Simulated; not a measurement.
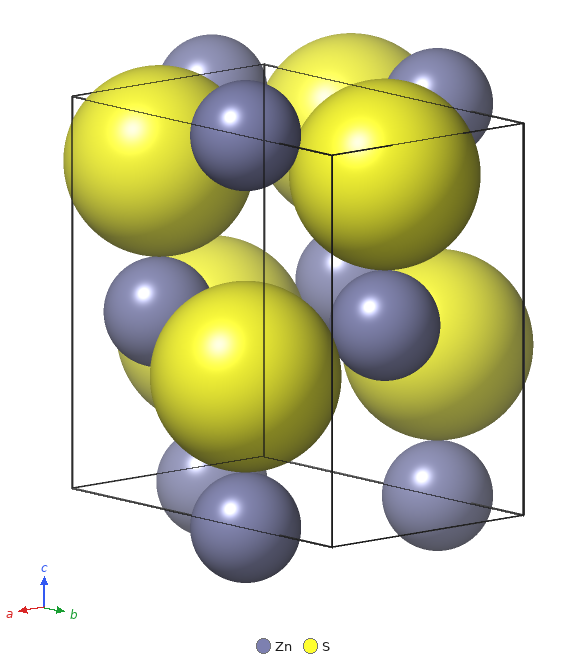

A space-filling rendering, viewed from a general direction. Thin lines show the conventional unit cell, with boundary atoms drawn in all their periodic places.

Unit-cell dimensions: a = 3.81 Å, b = 6.60 Å, c = 6.23 Å, α = 90.00°, β = 91.29°, γ = 90.00°.

The composition is ZnS.

Q: State the lattice type.

A: Base-centred monoclinic.

Q: Name the space group.

A: Cc (No. 9), with Zn on 4a and S on 4a.

It goes back to a structure as deposited in the Crystallography Open Database. The cell was then strained or its atoms displaced on purpose. It was run through an electronic-structure code as a DFT input.

The r2SCAN single point behind this (4 atoms in its input) took 17 s (wall time) on one thread of Arm Neoverse V2, with a peak memory of 0.51 GiB. The host was shared, and the program was a development build.
